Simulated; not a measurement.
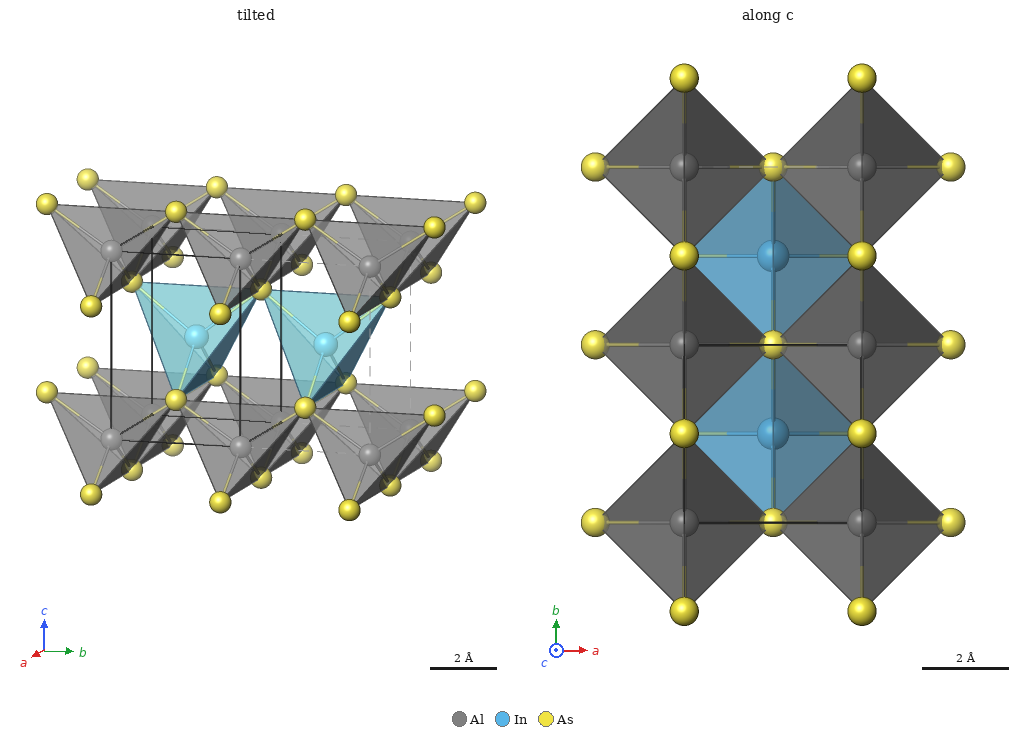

A polyhedral rendering, viewed slightly off an axis and along the c axis. One conventional unit cell is drawn solid; the view covers 1×2×1 cells. A few atoms beyond the faces are included.

State composition, symmetry and coordination.

The formula is AlInAs2. Space group: P-4m2 (No. 115). Lattice: primitive tetragonal. The cell comprises 1 formula unit: 1 Al, 1 In, 2 As. The polyhedra are AlAs4 tetrahedra and InAs4 tetrahedra; they share corners. The Al atoms are each bonded to four As in a tetrahedral arrangement at about 2.5 Å. Each In atom has four As in a tetrahedral arrangement at about 2.6 Å around it. Each As atom has two Al and two In in a tetrahedral arrangement (about 2.5 Å to Al, 2.6 Å to In) around it. The bonds build a three-dimensional framework.

It goes back to a structure listed in the Materials Project, with elements exchanged, so it need not be a known form of the compound. This is the structure after a relaxation with the program, DFT r2SCAN, scalar-relativistic, plane waves, PAW.

The r2SCAN cell relaxation behind this (8 atoms in its input) took 4.4 min on one thread of Intel Xeon at 2.5 GHz (Skylake/Cascade Lake), with a peak memory of 0.98 GiB. The host was shared, and the program was a development build.
